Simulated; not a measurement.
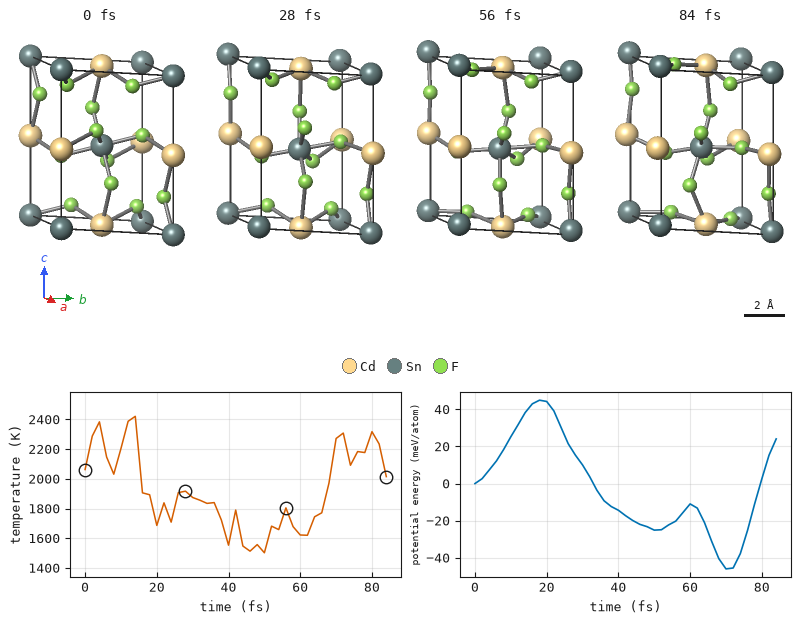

First-principles dynamics of a 16-atom cell of CdSnF6 (set up in R-3), 84 fs long. Frames and the history of the run. The picture is a ball-and-stick view of the simulation cell, seen slightly off an axis. Bonds to atoms that aren't drawn are left out.

Level of theory: DFT PBE+D3(BJ), scalar-relativistic, plane waves, PAW. Settings: plane-wave cutoff 420 eV; k-point mesh 2 × 2 × 2; Fermi-Dirac smearing 0.19 eV; volume 1.08 times that of the reference cell; Langevin thermostat (NVT); set temperature 2200 K; time step 2 fs; friction 0.02 per fs.

Input file:
```yaml
crystal:
  lattice:
    - [-2.7547720457, -4.7714051465, 0.0]
    - [-2.7547720457, 1.5904683822, 4.9486669697]
    - [-5.5095440915, 3.1809367643, -4.9486669697]
  atoms:
    - { symbol: Cd, position: [0.5, 0.5, 0.0] }
    - { symbol: Cd, position: [0.0, 0.0, 0.5] }
    - { symbol: Sn, position: [0.5, 0.5, 0.5] }
    - { symbol: Sn, position: [0.0, 0.0, 0.0] }
    - { symbol: F, position: [0.895, 0.665, 0.914] }
    - { symbol: F, position: [0.395, 0.165, 0.414] }
    - { symbol: F, position: [0.306, 0.866, 0.115] }
    - { symbol: F, position: [0.806, 0.366, 0.615] }
    - { symbol: F, position: [0.299, 0.471, 0.72] }
    - { symbol: F, position: [0.799, 0.971, 0.22] }
    - { symbol: F, position: [0.105, 0.335, 0.086] }
    - { symbol: F, position: [0.605, 0.835, 0.586] }
    - { symbol: F, position: [0.694, 0.134, 0.885] }
    - { symbol: F, position: [0.194, 0.634, 0.385] }
    - { symbol: F, position: [0.701, 0.529, 0.28] }
    - { symbol: F, position: [0.201, 0.029, 0.78] }
basis:
  ecutwfc: 420
kpoints:
  mp_grid: { grid: [2, 2, 2], shift: [0.5, 0.5, 0.5] }
hamiltonian:
  xc: pbe
  dispersion: d3bj
scf:
  occupations: { method: fermi_dirac, width: 0.1896 }
  lower_state_search: "off"
  convergence: { dr2_threshold: 1.0e-07 }
output:
  forces: true
  stress: true
md:
  timestep: 2.0
  n_steps: 42
  ensemble: nvt_langevin
  temperature: 2200.0
  initial_velocities: maxwell_boltzmann
  seed: 50065
  friction: 0.02
```

Launched with:
```bash
dft run input.yaml --threads 4 --pin off --max-ram 5120MiB --backend cpu --events-out ev --progress --plain --runs-dir out
```

Q: What happens in this trajectory?

A: The mean temperature in the second half is 1866 K (standard deviation 278 K). The potential energy in the second half lies on average 19.6 meV per atom below the first frame. The mean pressure there is 2.2 GPa. Root-mean-square distances from the starting positions over the second half, with the common drift of all atoms taken out: F 0.65 Å, Cd 0.22 Å, Sn 0.21 Å. The run lasts only 84 fs, too short to tell vibration from diffusion.

Run time: the PBE+D3(BJ) dynamics run behind this (16 atoms in its input) took 3.3 min of wall time on 4 threads (processor not recorded). The program was a development build.
